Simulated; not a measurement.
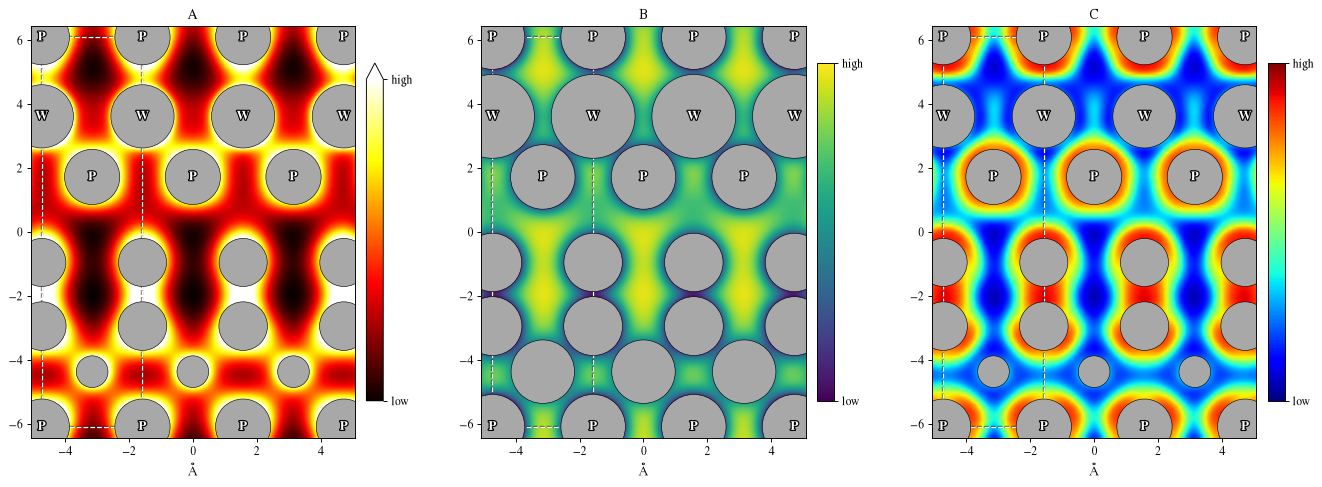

P₂W: 3 fields on the (011) plane of the conventional cell, with unlabelled colour scales. Grey discs cover the atomic cores.

Space group Cmc2₁.

Level of theory: DFT PBEsol, scalar-relativistic, plane waves, PAW.

### The panels show electron localisation function, electrostatic potential energy of an electron and valence pseudo-density in some order. Assign them.

Panel A: valence pseudo-density. Panel B: electrostatic potential energy of an electron (low next to the atoms, rising into the space between them). Panel C: electron localisation function. From the grid: P–W (2.47 Å): the density is about 0.56 e/Å³ at the midpoint; the ELF peaks at about 0.85 in the valence shell of P, 0.8 Å from its nucleus, and is about 0.50 at the midpoint.

A run of the PBEsol single point behind this (6 atoms in its input) took 2.7 min (wall time) on 2 threads of Intel Xeon Platinum 8488C (Sapphire Rapids), with a peak memory of 1.4 GiB. The host was shared, and the program was a development build.
